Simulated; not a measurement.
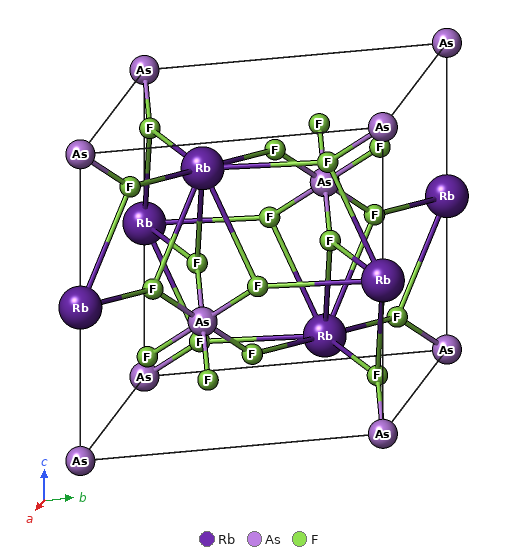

The figure gives a ball-and-stick picture of the atoms, viewed slightly off an axis. Thin lines show the conventional unit cell, with boundary atoms drawn in all their periodic places.

The composition is RbAsF$_{6}$.

To which atoms is each As bonded?

Answer. Each As has six F in an octahedral arrangement.

In how many dimensions do the bonds extend?

Answer. With all bonds counted the structure is a three-dimensional framework. Leaving out the bonds to Rb, what remains is separate AsF6 groups.

Its origin is a structure listed in the Materials Project. Earlier steps of the study may have refined or changed the cell and positions. It was run through an electronic-structure code as a DFT input.

The PBEsol single point behind this (16 atoms in its input) took 1.9 s of wall time on 4 threads of Intel Xeon Platinum 8375C (Ice Lake), with a peak memory of 0.7 GiB. The host was shared, so the time is rough. The program was a development build.
